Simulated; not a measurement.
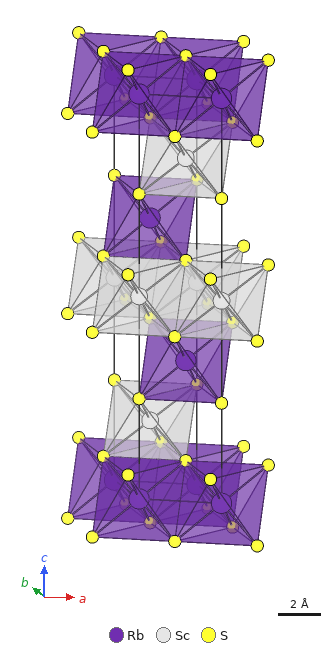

This is a symmetric starting cell of RbScS2 (made from another compound by putting Rb in place of Li). Style: polyhedral. Shown: the conventional cell (3 times the calculation's cell), slightly off an axis. Lengths and directions refer to the drawn axes.

Theory: DFT PBE, scalar-relativistic, plane waves, PAW. Set-up: plane-wave cutoff 420 eV; k-point mesh 9 × 9 × 9; occupations gaussian; smearing width 0.02 eV; no spin polarisation.

Change: All lengths are scaled by −2.8 % (volume −8.1 %), the atoms keeping their fractional coordinates. No relaxation follows. The starting cell wasn't computed here and needn't be at equilibrium, so the pressure needn't be due to the change alone.

Question: What does the calculation give for the changed structure?

Answer: The pressure is 5.2 GPa (not all of it need come from the change, since the unchanged cell can be under pressure at this level too). The principal stresses (compression positive) are 8.3 GPa along c and 3.7 GPa across it. The largest forces, 3.4 eV/Å, act on 2 S atoms of the calculation's cell. Among the bonded contacts that change: Rb–S 2.930 → 2.849 Å, S–Sc 2.865 → 2.786 Å. The space group stays R-3m (No. 166).

The changed structure in the same view:

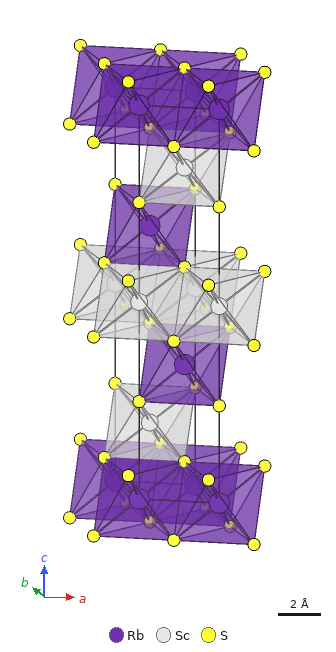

Timing: the PBE single point behind this (4 atoms in its input) took 6.2 s (wall time) on one thread (processor not recorded). The program was a development build.
